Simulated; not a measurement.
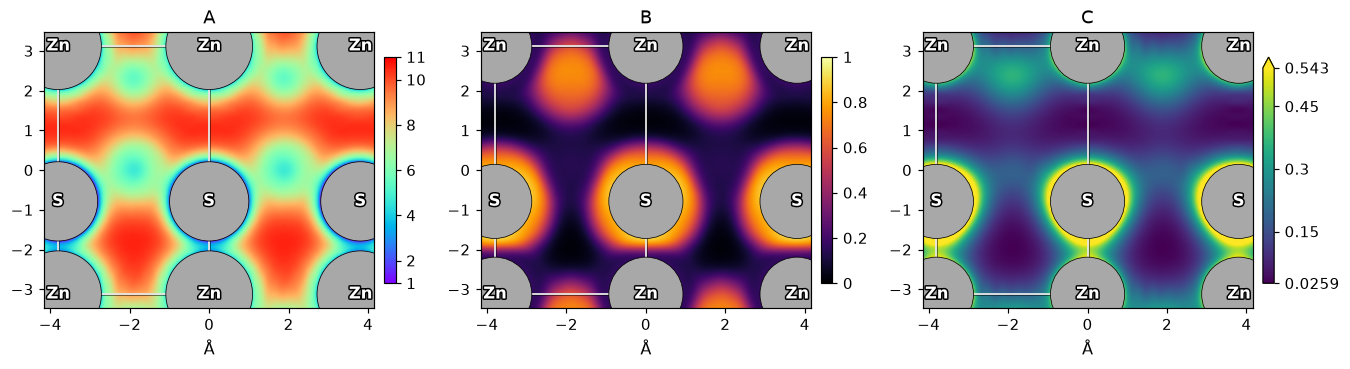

ZnS: 3 fields on the (010) plane of the conventional cell, with unlabelled colour scales. Grey discs cover the atomic cores.

Space group P6₃mc; a cell that goes back to a database of computed crystals (as listed there, or changed since), not necessarily the ambient phase; started from the database structure prototype, which need not be the ambient phase.

Computed with DFT, HSE06, plane waves, PAW.

Question: Match the panels to the quantities (electron localisation function, electrostatic potential energy of an electron and valence pseudo-density).

Answer: Panel A: electrostatic potential energy of an electron (low next to the atoms, rising into the space between them). Panel B: electron localisation function. Panel C: valence pseudo-density. From the grid: Zn–S (2.34 Å): ρ is about 0.5 e/Å³ halfway; the ELF peaks at about 0.90 in the valence shell of S, 0.9 Å from its nucleus, and is about 0.55 at the midpoint.

The HSE06 single point behind this (4 atoms in its input) took 90 s of wall time on one NVIDIA H100 GPU, with 2 threads of AMD EPYC 7R13 (Zen 3). The host was shared with other jobs. The program was a development build.
